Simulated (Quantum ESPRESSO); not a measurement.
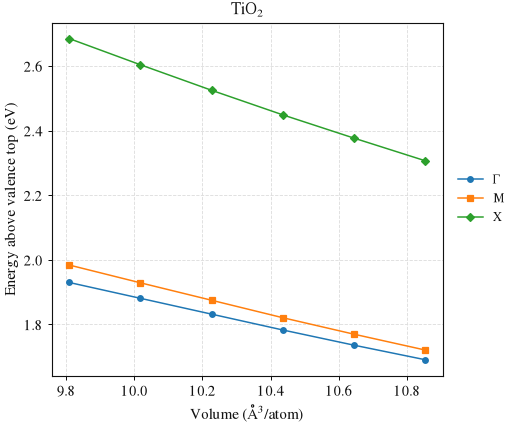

Lowest conduction level at each named k point, counted from the valence-band top at Γ.

System: rutile TiO2, space group P4_2/mnm (No. 136), 6 atoms in the cell. The cell is scaled at fixed shape and fractional positions. At 10.44 Å³/atom, a = 4.600 Å, c = 2.959 Å (tetragonal axes). Level of theory: LDA, GBRV 1.5 LDA, no spin polarisation, no spin-orbit coupling, 6×6×9 k mesh, 612 eV cutoff, Fermi-Dirac smearing of 0.05 eV; code Quantum ESPRESSO.

### How does each level move from 9.81 Å³/atom to 10.85 Å³/atom?

Γ falls by 0.24 eV, M falls by 0.26 eV and X falls by 0.37 eV.

### What are the deformation potentials dE/d ln V?

Straight lines against ln V have slopes of −2.4 eV at Γ, −2.6 eV at M and −3.7 eV at X.

The values:
```
       volume  Γ (eV)  M (eV)  X (eV)  pressure (GPa)
 9.81 Å³/atom    1.93    1.98    2.69             7.8
10.02 Å³/atom    1.88    1.93    2.60             1.8
10.23 Å³/atom    1.83    1.88    2.52            −3.5
10.44 Å³/atom    1.78    1.82    2.45            −8.3
10.64 Å³/atom    1.74    1.77    2.38           −12.6
10.85 Å³/atom    1.69    1.72    2.31           −16.4
```

LDA, GGA and most meta-GGA functionals understate gaps. The cell is a database's computed one. A mesh with an odd division misses points of the zone boundary, where a smaller gap can lie.

Timing: 6 timed runs behind this (LDA single point; inputs of 6 atoms) took 30 to 41 s of wall time each (median 31 s), on 2 MPI ranks of Arm Neoverse V2. Launch command: `OMP_NUM_THREADS=1 mpirun -n 2 pw.x -nk 2 -in pw.in > pw.out`. The hosts were shared with other jobs. The version of Quantum ESPRESSO was 7.5.
